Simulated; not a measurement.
## SiC: 7 runs along one coordinate

System: SiC (Imm2, 4 atoms in the cell).
Method: DFT PBE, scalar-relativistic, plane waves, PAW, PAW set soft_1, no spin polarisation.

The 7 runs differ only in the geometry, by a strain of the cell at fixed fractional positions. Against run 4, the strain is εxx = −0.5 η, εyy = η and εzz = −0.5 η. The structure derives from an entry of the Crystallography Open Database.

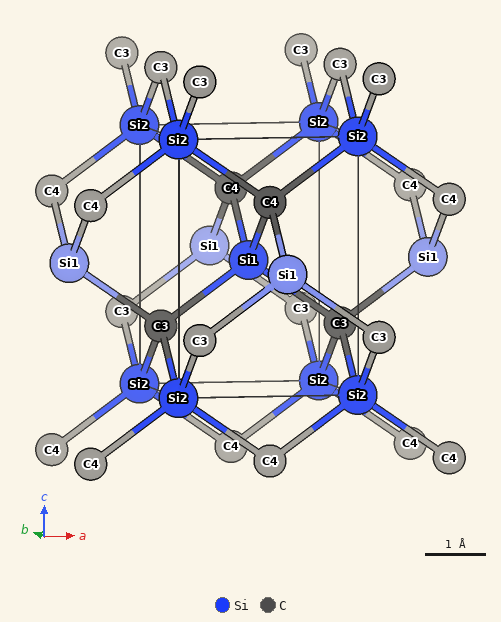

Figure 1. The structure of run 4 (ball-and-stick view of the cell of the calculation, seen at an oblique angle; neighbours outside the cell are drawn fainter; atoms are numbered from 1 in the order of the input).

**Input of run 4**
```yaml
crystal:
  lattice:
    - [0.0, -2.1898271435, -2.1898271435]
    - [0.0, 2.1898271435, -2.1898271435]
    - [4.3796542871, 0.0, 0.0]
  atoms:
    - { symbol: Si, position: [0.4958987693, 0.4958987693, 0.5] }
    - { symbol: Si, position: [-0.0041012307, -0.0041012307, 0.0] }
    - { symbol: C, position: [1.009589798, 0.509589798, 0.25] }
    - { symbol: C, position: [0.509589798, 0.009589798, 0.75] }
basis:
  ecutwfc: 520.0
kpoints:
  mp_grid: { grid: [10, 10, 6] }
hamiltonian:
  xc: pbe
  pseudopotentials: { kind: paw, paw: { folder: soft_1 } }
scf:
  occupations: { method: gaussian, width: 0.05 }
output:
  forces: true
  stress: true
  eigenvalues: true
```

Command:
```bash
dft run input.yaml --threads 1 --pin off --max-ram 2048MiB --backend cpu --events-out ev --progress --plain --runs-dir out
```

Lattice vectors (Å) and fractional positions of run 4:
```
   0.000000   -2.189827   -2.189827
   0.000000    2.189827   -2.189827
   4.379654    0.000000    0.000000
Si  0.495899  0.495899  0.500000
Si -0.004101 -0.004101  0.000000
C   1.009590  0.509590  0.250000
C   0.509590  0.009590  0.750000
```

Run 2 differs from it as follows:
```diff
-    - [0.0, -2.1898271435, -2.1898271435]
-    - [0.0, 2.1898271435, -2.1898271435]
-    - [4.3796542871, 0.0, 0.0]
+    - [0.0, -2.0875622159, -2.2409596073]
+    - [0.0, 2.0875622159, -2.2409596073]
+    - [4.4819192147, 0.0, 0.0]
```

**Results, with one run withheld**

| run | strain parameter η (%) | free energy per atom, from the lowest run given (meV) | pressure (GPa) | gap on the mesh (eV) |
| --- | --- | --- | --- | --- |
| 1 | −7.0000 | 56.07 | 0.40 | 0.28 |
| 2 | −4.6700 | ? | ? | ? |
| 3 | −2.3300 | 7.01 | 0.43 | 0.83 |
| 4 | 0.0000 | 0.00 | 0.40 | 1.09 |
| 5 | 2.3300 | 6.57 | 0.38 | 1.01 |
| 6 | 4.6700 | 28.35 | 0.39 | 0.89 |
| 7 | 7.0000 | 66.64 | 0.45 | 0.74 |

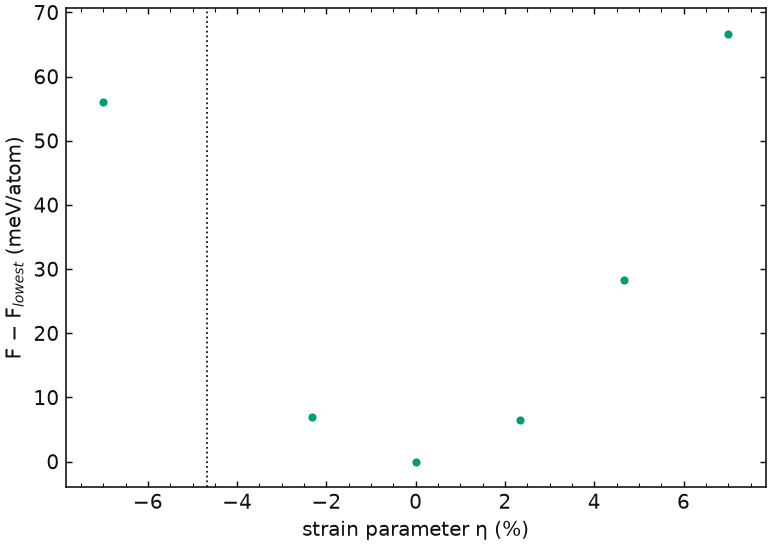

Figure 2. Free energy per atom of the runs given; the dotted line marks run 2.

Estimate the energy of run 2 from the others.

A cubic polynomial in the coordinate, fitted to the 6 runs given, misses them by at most 0.01 meV per atom. With x = η − 0.7783, it reads F = 0.60547 + 1.7837 x + 1.2978 x² + 0.01951 x³ (meV per atom). At run 2 it gives 26.26 meV per atom, and the run itself gives 26.23. The fit has its minimum at η = 0.0801 %. The gap on the mesh lies between 0.28 eV (run 1) and 1.09 eV (run 4); run 2 has 0.55 eV. These are gaps of this functional on this mesh, which can miss the band edges; they aren't the measured gap.

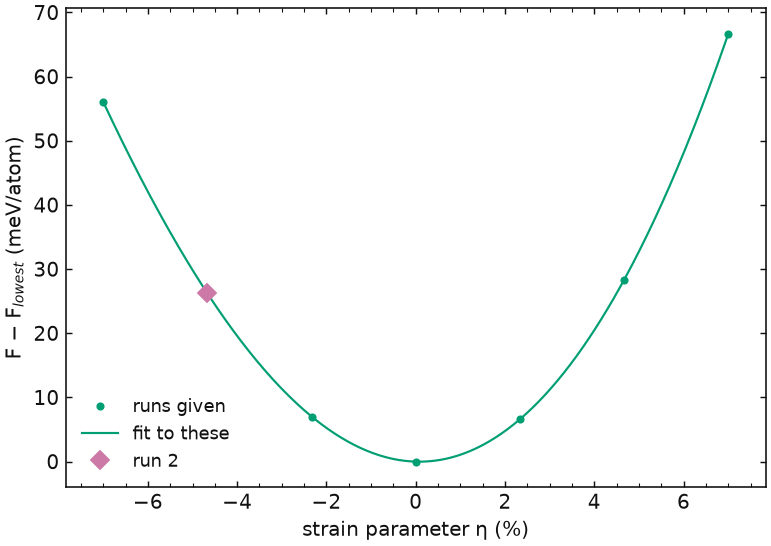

Figure 3. The fit and the withheld run.

**Output, shortened to warnings, some set-up lines, iterations and results (run 2)**
```
Basis set: ecut = 520 eV, 1119 PW (Γ), exchange–correlation on 48×48×72 points (8 copies of the dense FFT grid, shifted against one another)
Symmetry: 4 space group operations
k-points: 172 of 600 (time reversal used)
Initial density: superposition of atomic densities (chi_scale 0.1, normalization cell, long waves kept (reshape's long-wave potential 0.00 eV rms))
[...]
SCF iter   1: F=—  HF=-1777.092460 eV  |F-HF|=—  |Δ(HF+E_count)|=         —  Δρ=1.36e-1  dr2=9.57e0  ethr=3.10e-3  ⟨swp⟩=6.0  Hψ=14659  notcnv=0
SCF iter   2: F=—  HF=-1774.323927 eV  |F-HF|=—  |Δ(HF+E_count)|=    2.77e0  Δρ=4.97e-2  dr2=6.57e-1  ethr=3.10e-3  ⟨swp⟩=4.3  Hψ=6840  notcnv=0
SCF iter   3: F=—  HF=-1774.161694 eV  |F-HF|=—  |Δ(HF+E_count)|=   1.62e-1  Δρ=1.97e-2  dr2=8.38e-2  ethr=3.10e-3  ⟨swp⟩=2.6  Hψ=4705  notcnv=0
SCF iter   4: F=—  HF=-1774.157647 eV  |F-HF|=—  |Δ(HF+E_count)|=   4.05e-3  Δρ=1.36e-3  dr2=6.09e-4  ethr=5.24e-4  ⟨swp⟩=2.0  Hψ=2768  notcnv=0
SCF iter   5: F=—  HF=-1774.157874 eV  |F-HF|=—  |Δ(HF+E_count)|=   2.27e-4  Δρ=2.48e-4  dr2=8.46e-6  ethr=3.81e-6  ⟨swp⟩=2.2  Hψ=3384  notcnv=0
SCF iter   6: F=—  HF=-1774.157866 eV  |F-HF|=—  |Δ(HF+E_count)|=   8.23e-6  Δρ=7.48e-5  dr2=1.24e-6  ethr=5.29e-8  ⟨swp⟩=2.0  Hψ=3448  notcnv=0
SCF iter   7: F=-1774.157865 eV  HF=-1774.157865 eV  |F-HF|=2.11e-8  |Δ(HF+E_count)|=   3.67e-7  Δρ=1.70e-5  dr2=5.70e-8  ethr=6.25e-10  ⟨swp⟩=3.4  Hψ=9224  notcnv=0
SCF 1 converged in 7 iterations: F = -1774.157865 eV  dr2 = 5.70e-8
SCF converged after 7 iterations
Free energy (F): -1774.157865 eV
Harris-Foulkes:  -1774.157865 eV  (|F-HF|=2.11e-8)
Internal energy: -1774.157865 eV  (E = F + TS)
E sigma→0 (E₀):  -1774.157865 eV
Fermi energy:    10.024839 eV
--- Per-component energies (eV) ---
  E_band       = 55.471568
  E_kinetic    = 265.183845
  E_local      = -191.877728  (includes V_loc(G=0)·N_el)
  E_nonlocal   = 90.095580
  E_hartree    = 63.699800
  E_xc         = -210.791064
  E_vxc        = -216.682506  (∫ρ·V_xc dr)
  E_paw        = -1223.157579  (= ΣΔE_a)
  E_vpaw       = -18.647695  (= ΣTr[D̂ρ^β])
  E_aug_tail   = 0.000026  (compensation charges beyond the density's cutoff)
  E_ewald      = -567.310746
  E_smearing   = -0.000000  (= −TS)
  E_closure    = 0.000000  (closes the sum)
  Σ components = -1774.157865   (vs F -1774.157865, Δ=0.00e0)
--- Forces (eV/Å), atoms counted from 1 ---
  atom   1  Si     0.00000000    -0.00000000    -1.13321126
  atom   2  Si     0.00000000    -0.00000000    -1.13321126
  atom   3  C     -0.00000000     0.00000000     1.13316684
  atom   4  C     -0.00000000     0.00000000     1.13316684
  max |Σ_I F_I| component: 8.88e-5 eV/Å
--- Stress (GPa, compression-positive) ---
       -4.521135      -3.500444       0.000000
       -3.500445      10.961042       0.000000
        0.000000       0.000000      -5.138391
  P = ⅓ Tr σ = 0.4338 GPa (4.338 kbar)
```

Timing: 7 timed runs behind this (PBE single point; inputs of 4 atoms) needed 21 to 28 s of wall time each (median 28 s), on one thread of Arm Neoverse N1. The hosts were shared, so the times are rough. The program was a development build.
